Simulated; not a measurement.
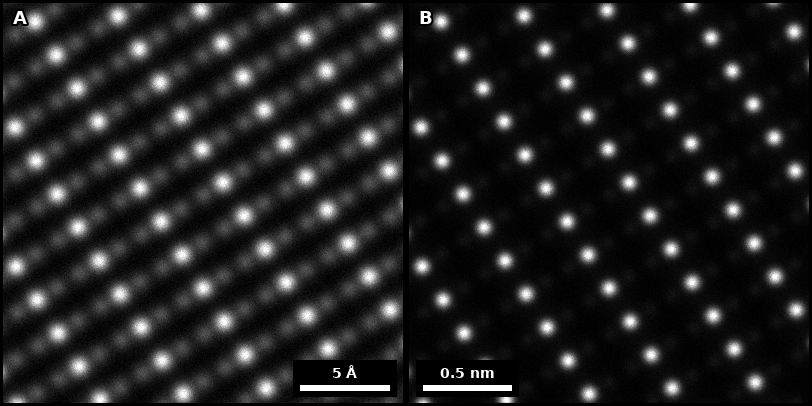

Two simulated images of the same area of Al2Os (I4/mmm, No. 139) along [110], with a probe of 0.66 Å. One is incoherent Z contrast (Z^1.7 per atom), the other the projected potential of neutral atoms blurred by the probe (iDPC-like, thin sample). Brightness is counted from the darkest point of the image. Shot noise was added. Structure used: the end point of a relaxation with DFT r2SCAN, scalar-relativistic, plane waves, PAW.

> Which panel is which, and how can one tell?

B is the Z-contrast image and A the potential image. The columns of 1 Al per repeat reach about 6 % of the brightest peak (1 Os) in B but about 29 % in A, mainly since the potential grows much more slowly with atomic number. The Al columns show clearly in A alone.

Run time: a run of the r2SCAN cell relaxation behind this (3 atoms in its input) took 57 s (wall time) on one thread (processor not recorded). The program was a development build.
